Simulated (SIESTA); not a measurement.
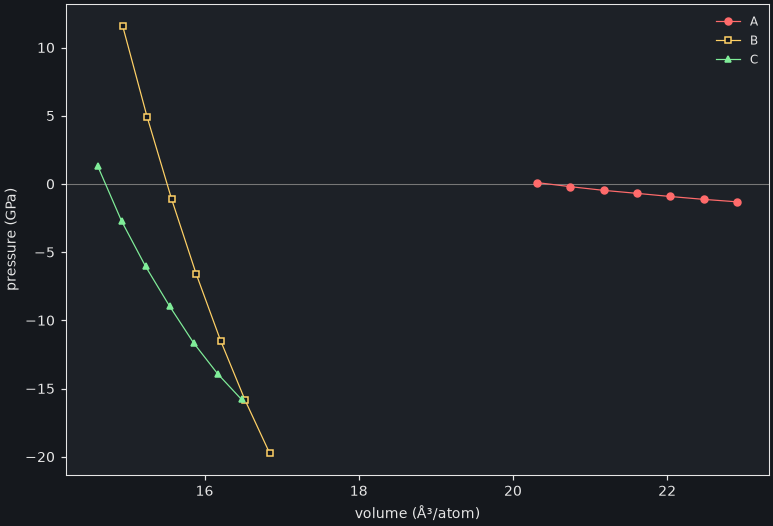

The plot gives the computed pressure against volume, with one curve for each element, for Li, Mo and Pd (all in space group Im-3m (No. 229)). The labels are replaced by letters.

Calculation (SIESTA 5.4.2): DFT in numerical atomic orbitals with pseudopotentials, no spin polarisation; energies at scaled volumes of the given cell, shape and fractions fixed, counted from the fit's minimum, third-order Birch-Murnaghan fit. Level: PBEsol.

| setting | value |
| --- | --- |
| occupations | Fermi–Dirac |
| smearing width | 0.05 eV |
| potentials | PseudoDojo 0.4 standard, converted to PSML, two zetas on semicore shells |

Which letter stands for which compound?

Answer. A: Li; B: Mo; C: Pd.

Caveats: mulliken charges mean little with such far-reaching orbitals.

Timing: 3 timed runs behind this (PBEsol equation of state) needed 83 s to 6.2 min of wall time each, on one thread of various Arm Neoverse and Intel Xeon processors. The hosts were shared with other jobs.
